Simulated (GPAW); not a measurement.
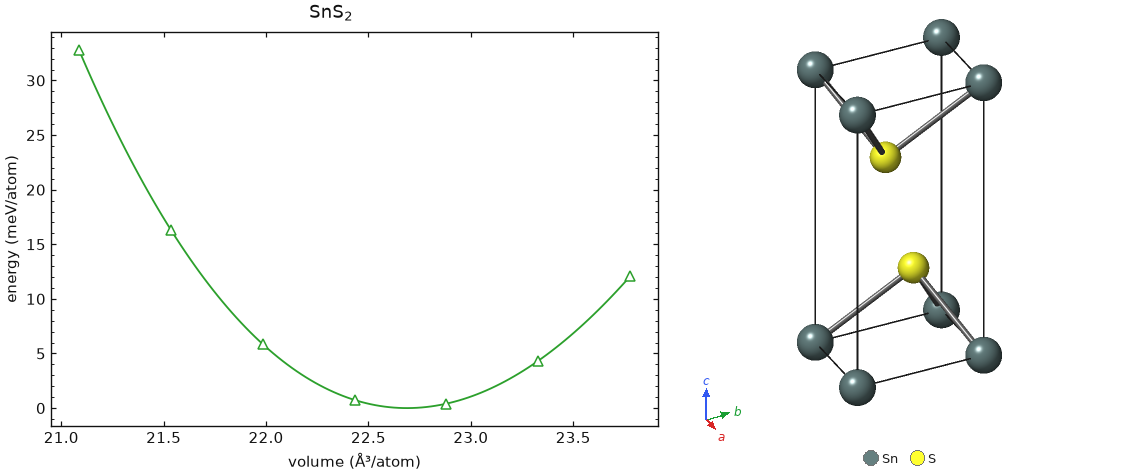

The plot gives the computed energy against volume for SnS₂, space group P-3m1 (No. 164). The conventional cell is drawn beside the plot.

Cell as given: a = 3.639 Å, b = 3.639 Å, c = 5.868 Å, α = 90.00°, β = 90.00°, γ = 120.00°; 3 atoms.

Computed with GPAW 26.7.0: PAW DFT in plane waves, on a grid or in atomic orbitals, no spin polarisation; energies at scaled volumes of the given cell, shape and fractions fixed, counted from the fit's minimum, third-order Birch-Murnaghan fit. Level: PBEsol.

k mesh 8×8×5; occupations Fermi–Dirac; smearing width 0.05 eV; potentials PAW data sets made by gpaw setup for the functional; wave cutoff 600 eV; program settings basis pw.

This calculation gives: equilibrium volume 22.69 Å³/atom and bulk modulus 80.8 GPa.

Now Sn is replaced by Pt on all its sites, which gives PtS₂ in the same structure. What happens?

The equilibrium volume falls from 22.69 to 19.05 Å³/atom (−16 %) and the bulk modulus rises from 80.8 to 137.7 GPa (+70 %).

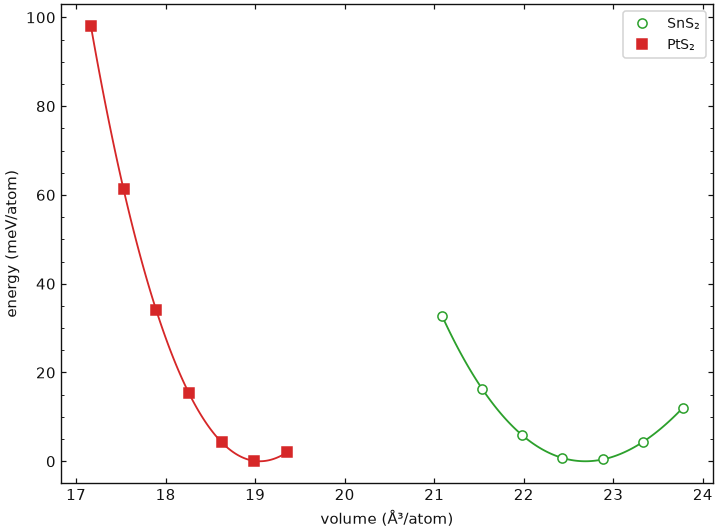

The two results together.

For SnS₂, limits of the calculation: shape and atomic fractions are frozen while scaling, which makes layered, chain and framework solids too stiff.

For PtS₂, limits of the calculation: spin-orbit coupling left out, heavy elements; shape and atomic fractions are frozen while scaling, which makes layered, chain and framework solids too stiff.

V0 and the bulk modulus come from third-order Birch–Murnaghan fits.

Cost: of two timed runs behind this (PBEsol equation of state; inputs of 3 atoms), the shorter took 54 s of wall time and the longer 4.9 min, on 1 to 4 threads or MPI ranks of Arm Neoverse V1 or Intel Xeon 6975P-C (Granite Rapids). The hosts were shared, so the times are rough.
